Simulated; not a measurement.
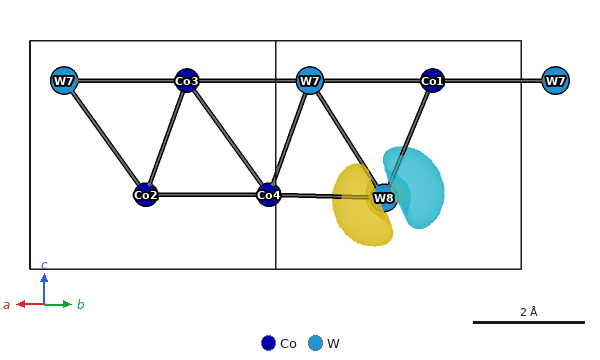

Co3W: one atom of the 8-atom cell (and its periodic copies) was moved a little. Density after less density before, yellow at +0.4 and cyan at −0.4 e/Å³, seen along [110]; cell a = 5.12 Å, b = 5.12 Å, c = 4.12 Å, α = 90.00°, β = 90.00°, γ = 120.00°. The lobes lie largely inside the PAW sphere, where the density is a smoothed one.

Space group P6_3/mmc; the calculation finds a residual pressure of about −18 GPa at this fixed cell; spin-polarised. Net moment 1.8 μB in the 8-atom cell of the calculation; other magnetic orders weren't tried. Not relaxed before the move (largest force component 0.7 eV/Å).

The calculation used an electronic-structure code, DFT LDA, scalar-relativistic, plane waves, PAW.

### Which atom moved, and which way?

W8 moved towards the yellow lobe, down and to the left in the picture. In the run the shift was 0.15 Å along [1 −1 −1] in the axes of the cell drawn.

### How much does the computed force on the atom change?

The force on it changes by 1.57 eV/Å along the move, against it: a stiffness of about 10 eV/Å² for this sublattice shift.

Of two timed runs behind this (inputs of 8 atoms), the shorter took 52 s of wall time and the longer 4.5 min, on 2 threads of AMD EPYC 9R45 (Zen 5). Launch command: `dft run input.yaml --threads 2 --pin off --max-ram 4096MiB --backend cpu --events-out ev --progress --plain --runs-dir out`. The hosts were shared, and the program was a development build.
